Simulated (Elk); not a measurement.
A periodic structure is given below.

```xyz
4
Lattice="3.3957 0.0000 0.0000 0.0000 3.3957 0.0000 0.0000 0.0000 4.9470" Properties=species:S:1:pos:R:3 pbc="T T T"
Be    0.0000    0.0000    0.0000
S     0.0000    1.6978    1.2368
Be    1.6978    1.6978    2.4735
S     1.6978    0.0000    3.7103
```

**What would you see if this were drawn?**

Formula: BeS. The symmetry is that of I-4m2 (No. 119), on a body-centred tetragonal lattice. In the cell are 2 Be, 2 S, which makes 2 formula units. Each Be atom has four S in a tetrahedral arrangement at 2.10 Å around it. About every S there are four Be in a tetrahedral arrangement at 2.10 Å. The bonds build a three-dimensional framework.

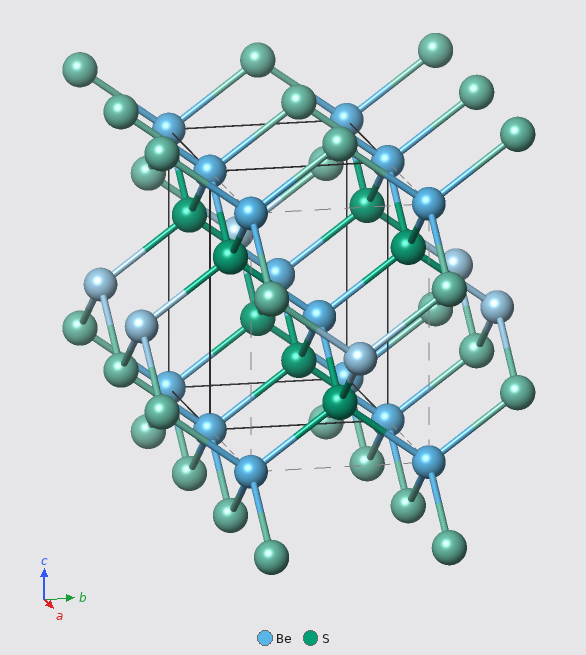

Figure: ball-and-stick view slightly off an axis. A 2×1×1 array of cells is drawn; the conventional unit cell has the solid edges. Every bond is drawn to its end, so some atoms lie outside the box, in fainter colours. Colours: beryllium blue, sulfur teal.

It goes back to a structure as deposited in the Crystallography Open Database. The cell was then strained or its atoms displaced on purpose. Elk was used for an electronic-structure calculation on it.

The Elk run behind this (2 atoms in its input) took 2.7 min on one thread (processor not recorded).
